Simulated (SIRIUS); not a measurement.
## A series of single points on HgTe

System: HgTe (2 atoms in the cell).
Method: Kohn-Sham DFT of a periodic cell, PBEsol, dojo-sr-pbesol-0.4.1-standard, no spin polarisation (SIRIUS 7.12.0).

The 7 runs differ only in the geometry, by an even scaling of the cell at fixed fractional positions. The structure derives from an entry of the Crystallography Open Database.

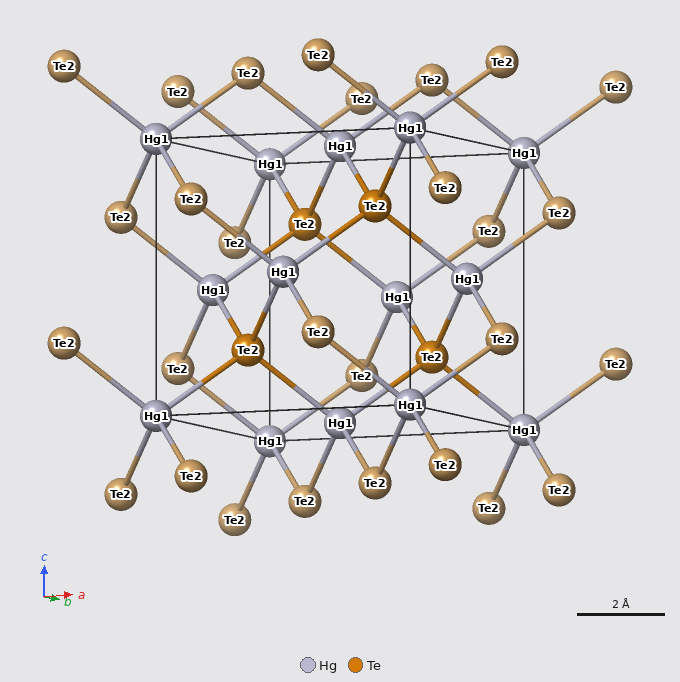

Figure 1. The structure of run 4 (ball-and-stick view of the cell 4 times as large as that of the calculation, set on its symmetry axes, seen at an oblique angle; neighbours outside the cell are drawn fainter; atoms are numbered from 1 in the order of the input). An atom can appear more than once, as a periodic image.

### Input of run 4
```
{
  "control": {
    "processing_unit": "cpu",
    "verbosity": 2,
    "num_bands_to_print": 27,
    "print_forces": true,
    "print_stress": true
  },
  "parameters": {
    "electronic_structure_method": "pseudopotential",
    "xc_functionals": ["XC_GGA_X_PBE_SOL", "XC_GGA_C_PBE_SOL"],
    "gk_cutoff": 9.0,
    "pw_cutoff": 18.0,
    "ngridk": [7, 7, 7],
    "shiftk": [0, 0, 0],
    "smearing": "fermi_dirac",
    "smearing_width": 0.0018374661,
    "num_bands": 27,
    "num_mag_dims": 0,
    "num_dft_iter": 100,
    "energy_tol": 1e-08,
    "density_tol": 1e-06
  },
  "iterative_solver": {
    "type": "davidson",
    "min_tolerance": 1e-10
  },
  "mixer": {
    "type": "anderson",
    "beta": 0.7,
    "max_history": 8
  },
  "settings": {
    "tol_ne": 1e-10,
    "pseudo_grid_cutoff": 6.5
  },
  "unit_cell": {
    "lattice_vectors": [
      [0.0, 6.07452462761, 6.07452462761],
      [6.07452462761, 0.0, 6.07452462761],
      [6.07452462761, 6.07452462761, 0.0]
    ],
    "atom_coordinate_units": "lattice",
    "atom_types": ["Hg", "Te"],
    "atom_files": {
      "Te": "Te.json",
      "Hg": "Hg.json"
    },
    "atoms": {
      "Hg": [
        [0.0, 0.0, 0.0]
      ],
      "Te": [
        [0.75, 0.75, 0.75]
      ]
    }
  }
}
```

Command:
```bash
upf_to_json Te.upf
upf_to_json Hg.upf
OMP_NUM_THREADS=1 sirius.scf --input=sirius.json --output=out.json --task=0
```

Lattice vectors (Å) and fractional positions of run 4:
```
   0.000000    3.214500    3.214500
   3.214500    0.000000    3.214500
   3.214500    3.214500    0.000000
Hg  0.000000  0.000000  0.000000
Te  0.750000  0.750000  0.750000
```

Run 6 differs from it as follows:
```diff
-      [0.0, 6.07452462761, 6.07452462761],
-      [6.07452462761, 0.0, 6.07452462761],
-      [6.07452462761, 6.07452462761, 0.0]
+      [0.0, 6.154461750238, 6.154461750238],
+      [6.154461750238, 0.0, 6.154461750238],
+      [6.154461750238, 6.154461750238, 0.0]
```

### Results, with one run withheld

| run | volume per atom (Å³) | free energy per atom, from the lowest run given (meV) | pressure (GPa) |
| --- | --- | --- | --- |
| 1 | 31.223 | 50.34 | 5.53 |
| 2 | 31.887 | 30.27 | 4.15 |
| 3 | 32.551 | 15.61 | 2.92 |
| 4 | 33.215 | 5.77 | 1.82 |
| 5 | 33.880 | 0.19 | 0.85 |
| 6 | 34.544 | ? | ? |
| 7 | 35.208 | 0.00 | −0.77 |

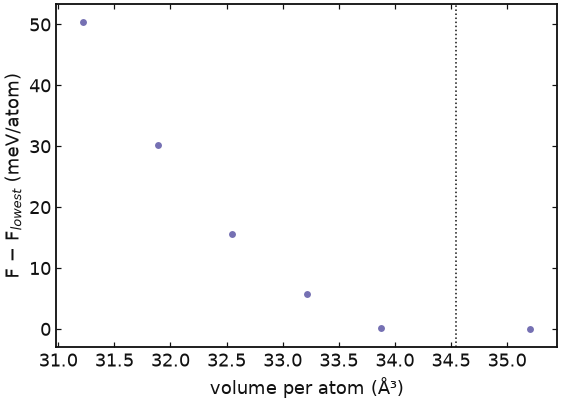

Figure 2. Free energy per atom of the runs given; the dotted line marks run 6.

Estimate the energy of run 6 from the others.

A cubic polynomial in V^(−2/3) (the Birch–Murnaghan form), fitted to the 6 runs given, misses them by under 0.01 meV per atom. With x = V^(−2/3) − 0.09729 Å⁻², it reads F = 9.1121 + 7151.3 x + 1.2165e+06 x² + 7.1972e+06 x³ (meV per atom). At run 6 it gives −1.59 meV per atom, and the run itself gives −1.59. The slope of the fit gives a pressure −dF/dV of 0.01 GPa there, and the run prints −0.01 GPa. The fit has its minimum at 34.549 Å³ per atom, where V d²F/dV² gives 42.2 GPa: the bulk modulus at this level, since symmetry fixes the shape and the positions.

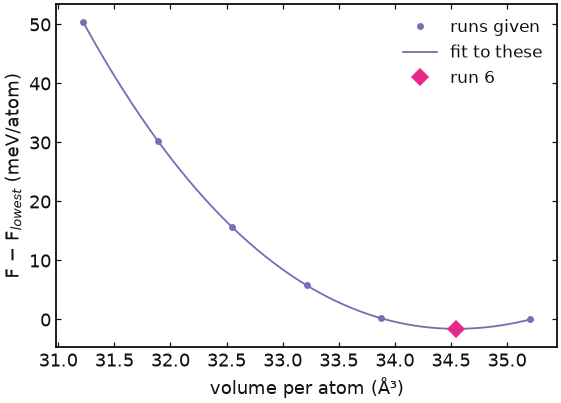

Figure 3. The fit and the withheld run.

### Some lines of the output (run 6)
```
[...]
[find] band gap (eV)                  :       0.00000010
[find] Efermi                         :       0.30864364
[find] Total energy                   :    -271.24192028 (Ha),    -542.48384056 (Ry)
[find] Free energy (E-TS)             :    -271.24194704 (Ha),    -542.48389408 (Ry)
[find] band gap (eV)                  :       0.00000003
[find] Efermi                         :       0.30865414
[find] Total energy                   :    -271.24192028 (Ha),    -542.48384057 (Ry)
[find] Free energy (E-TS)             :    -271.24194705 (Ha),    -542.48389409 (Ry)
[find] band gap (eV)                  :       0.00000001
[find] Efermi                         :       0.30865233
[find] Total energy                   :    -271.24192029 (Ha),    -542.48384057 (Ry)
[find] band gap (eV)                  :       0.00000000
[find] Efermi                         :       0.30865167
[find] Efermi                         :       0.30865175
```

Notes: Spin–orbit coupling is left out, which matters for Hg.

Timing: 7 timed runs behind this (PBEsol single point; inputs of 2 atoms) took 83 to 95 s of wall time each (median 85 s), on one thread of Intel Xeon Platinum 8375C (Ice Lake). The hosts were shared with other jobs, which can slow a run.
